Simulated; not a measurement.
System: HgPd, space group P4/mmm (No. 123).

The given structure:
```xyz
2
Lattice="3.0300 0.0000 0.0000 0.0000 3.0300 0.0000 0.0000 0.0000 3.6920" Properties=species:S:1:pos:R:3 pbc="T T T"
Hg    0.0000    0.0000    0.0000
Pd    1.5150    1.5150    1.8460
```

Calculation: all atoms of one element of a crystal moved along a line, all else fixed, by plane-wave density functional theory with PAW datasets, free energies less that of the undisturbed cell, pressure positive in compression; scalar-relativistic. Level: r2SCAN, no spin polarisation.

- wave cutoff: 500 eV
- k mesh: 16×16×14
- occupations: Gaussian
- smearing width: 0.15 eV
- k shift: (0, 0, 0) (mesh steps)
- start: as given
- moved element: Hg
- direction: (−0.5357, −0.5357, −0.6527) (Cartesian unit vector)

Predict the energy change, force along the direction (sum over moved atoms) and pressure against displacement. The displacement takes the values −0.100, −0.050, 0.000, 0.075 Å.

The energy rises on both sides of the starting structure, which is therefore the lowest of these points. The energy change is 0.0280 eV/cell at displacement −0.100 Å and 0.0157 eV/cell at 0.075 Å; the lowest computed point is at displacement 0.000 Å (0.0000 eV/cell). The force along the direction (sum over moved atoms) falls from 0.5690 eV/Å at displacement −0.100 Å to −0.4212 eV/Å at 0.075 Å, and changes sign near 0.000 Å. The pressure goes from 5.099 GPa at displacement −0.100 Å to 4.809 GPa at 0.075 Å, not monotonically, with a low of 4.439 GPa at 0.000 Å.

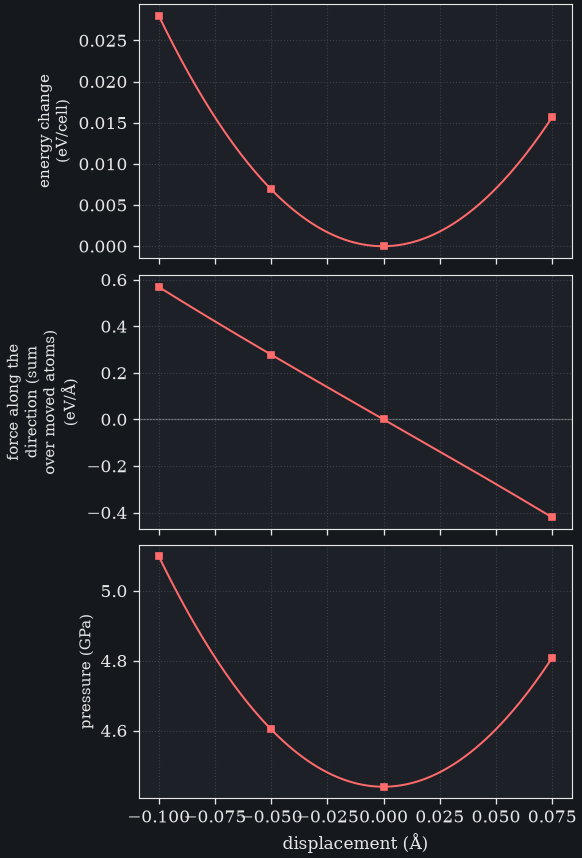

Limits of the calculation: reference crystal is not relaxed.

Timing: 4 of the runs behind this (r2SCAN single point; inputs of 2 atoms) needed 39 s to 2.3 min of wall time each, on one thread of Arm Neoverse V1. Launch command: `dft run input.yaml --threads 1 --pin off --max-ram 2560MiB --backend cpu --events-out ev --progress --plain --runs-dir out`. The hosts were shared with other jobs. The program was a development build.
